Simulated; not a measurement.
**AlPt: densities and their changes**

Space group Pm-3m. The cell comes from a database of computed structures, not from a measurement.

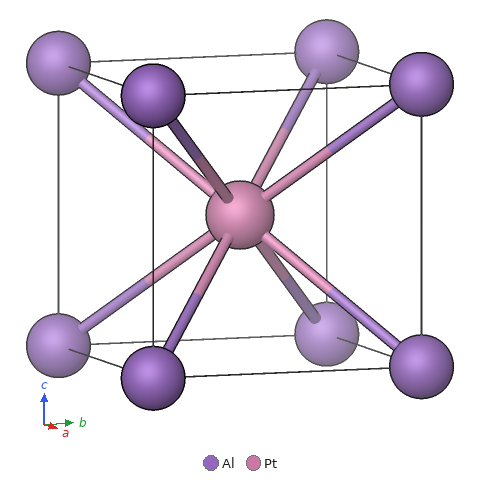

The conventional cell.

The calculation's input:

```
crystal:
  lattice:
    - [3.091546, 0.0, 0.0]
    - [0.0, 3.091546, 0.0]
    - [0.0, 0.0, 3.091546]
  atoms:
    - { symbol: Al, position: [0.0, 0.0, 0.0] }
    - { symbol: Pt, position: [0.5, 0.5, 0.5] }
basis:
  ecutwfc: 420
  fft_grid_basis: typed
kpoints:
  mp_grid: { grid: [12, 12, 12] }
hamiltonian:
  xc: pbe
scf:
  occupations: { method: gaussian, width: 0.05 }
output:
  forces: true
  stress: true
  eigenvalues: true
  bader: true
  write_density: true
  volumetric_format: npy
  elf: true
```

Launched as:

```sh
dft run input.yaml --threads 1 --pin off --max-ram 2560MiB --backend cpu --events-out ev --progress --plain --runs-dir out
```

The picture shows the conventional cell (a = 3.09 Å, b = 3.09 Å, c = 3.09 Å, α = 90.00°, β = 90.00°, γ = 90.00°).

All numbers below come from an electronic-structure code, DFT PBE, scalar-relativistic, plane waves, PAW.

Core electrons are frozen (PAW), so the maps are meaningful between the atoms, not at the nuclei.

Part 1: Bonding charge

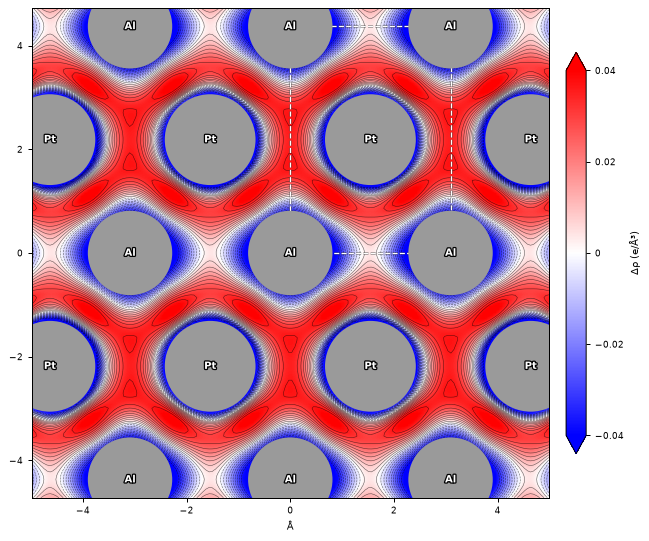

Density of the crystal less the sum of free-atom densities: a map on the (110) plane of the conventional cell, with grey discs over the atomic cores. Cores are masked to 0.8 Å (Al) and 0.9 Å (Pt).

What does the deformation density say about the bonding?

Al–Pt (2.68 Å): Δρ is +0.04 e/Å³ at the midpoint.
- Pt–Pt (3.09 Å): Δρ is +0.04 e/Å³ at the midpoint.
- Over the whole cell, outside the masked cores, the largest gain, 0.04 e/Å³, lies 1.3 Å from a platinum nucleus and 1.4 Å from an aluminium one, and the largest loss lies at the edge of the masked cores of Al and Pt.
- The rearranged charge, half the integral of |Δρ|, is about 0.23 e an atom.
- Bader charges: Al +2.03 and Pt −2.03 e. Among metals such charges hang on how the charge between the atoms is shared out.

Part 2: Change of volume

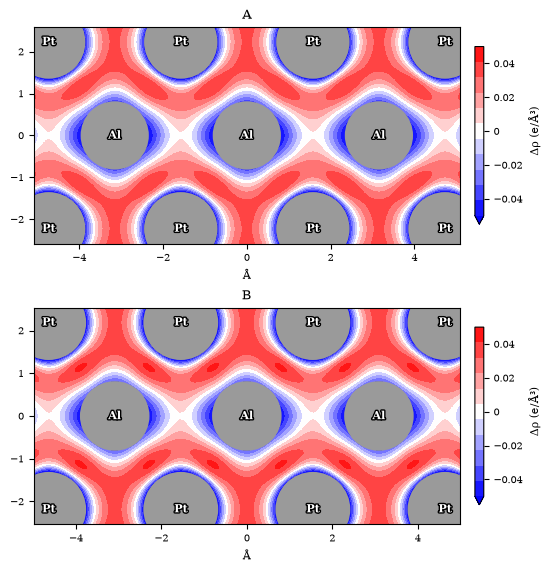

AlPt: deformation density on the (011̄) plane of the conventional cell at two volumes, with the same fractional coordinates and one colour scale. Grey discs cover the cores. Panel A has 106 % of the volume of panel B.

How do bonds, bonding charge and pressure respond to this change of volume?

From B to A, Al–Pt goes from 2.68 to 2.73 Å, and Δρ at its midpoint from +0.042 to +0.039 e/Å³. From B to A, Pt–Pt goes from 3.09 to 3.15 Å, and Δρ at its midpoint from +0.04 to +0.03 e/Å³. The pressure is −0.2 GPa in B and −9.6 GPa in A. The rearranged charge is 0.23 e an atom in B and 0.23 e in A.

Part 3: Moving an atom

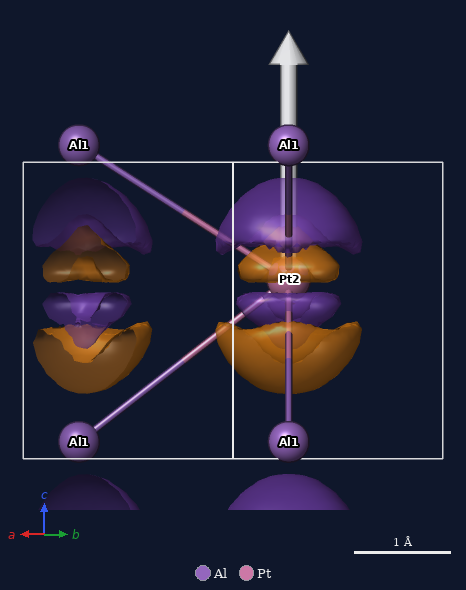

Pt2 was moved by 0.15 Å along [0 0 1] in the axes of the cell drawn (arrow, not to scale). Change of the density less the rigid motion of the neutral atom's own density: orange surfaces at +0.02 and purple ones at −0.02 e/Å³, in the cell of the calculation (origin moved) seen along [110].

Describe the electronic response.

About 0.12 e is rearranged in the cell. Outside the cores the largest gain lies at the edge of the masked core of Pt, and the largest loss lies there too, on other sides.

What restoring force does the calculation give for this move?

The force on it changes by 0.57 eV/Å along the move, against it: a stiffness of about 3.8 eV/Å² for this sublattice shift.

Part 4: Putting it together

The two pressures give a mean stiffness −ΔP/Δln V of about 161 GPa over this range, with the atoms held at their fractional positions.

Run times: 11 s (base cell), 14 s (scaled cell) and 20 s (moved atom), on 1 thread of Arm Neoverse V2, with other jobs on the host.
